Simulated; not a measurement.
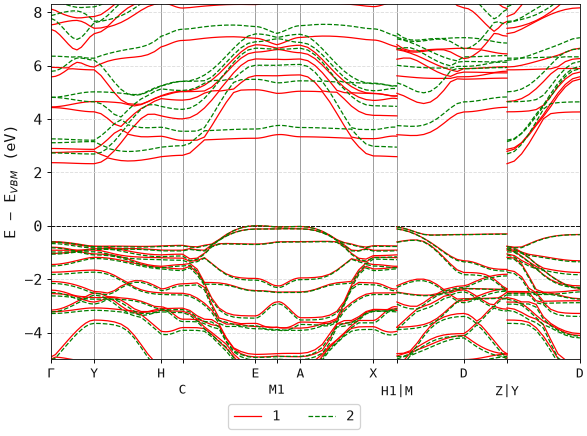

Band structures of Ta2O5, space group P2/m (No. 10), 7 atoms in the cell (a = 3.84 Å, b = 3.86 Å, c = 6.78 Å, α = 90.00°, β = 105.57°, γ = 90.00°), by two methods on the same cell. Each is counted from its own valence-band top.

### Which curve is which? The methods: RPBE, r2SCAN.

1 is RPBE; 2 is r2SCAN. RPBE gives a gap of 2.33 eV along the path and r2SCAN gives a gap of 2.69 eV along the path.

Settings. RPBE: built-in PAW, no spin polarisation, no spin-orbit coupling, 7×7×4 k mesh, 420 eV cutoff, Fermi-Dirac smearing of 0.05 eV. r2SCAN: built-in PAW, no spin polarisation, no spin-orbit coupling, 7×7×4 k mesh, 500 eV cutoff, Fermi-Dirac smearing of 0.05 eV.

In reduced coordinates of the cell that was run, Y is (0, 0, 0.5), H is (−0.457, 0, 0.716), C is (−0.5, 0, 0.5), E is (−0.5, 0.5, 0.5), M1 is (−0.543, 0.5, 0.284), A is (−0.5, 0.5, 0), X is (−0.5, 0, 0), H1 is (−0.543, 0, 0.284), M is (−0.457, 0.5, 0.716), D is (0, 0.5, 0.5) and Z is (0, 0.5, 0). Bands are joined in order of energy. The cell is at 8 GPa in RPBE and −1 GPa in r2SCAN. Spin-orbit coupling is left out, which matters for Ta. The PAW data sets were made with another functional. LDA, GGA and most meta-GGA functionals understate gaps. The cell comes from a database of computed structures, and whether it is the stable form of this composition wasn't checked.

Wall time of the runs with 7 atoms in the input: r2SCAN band structure, 6.5 s on 4 threads of Intel Xeon 6975P-C (Granite Rapids); RPBE band structure, 8.1 s on 4 threads of Arm Neoverse V2. Launch command: `dft run input.yaml --threads 4 --pin off --max-ram 11264MiB --backend cpu --events-out ev --progress --plain --runs-dir out`. Each time covers all that its run computed. The hosts were shared, and the program was a development build.
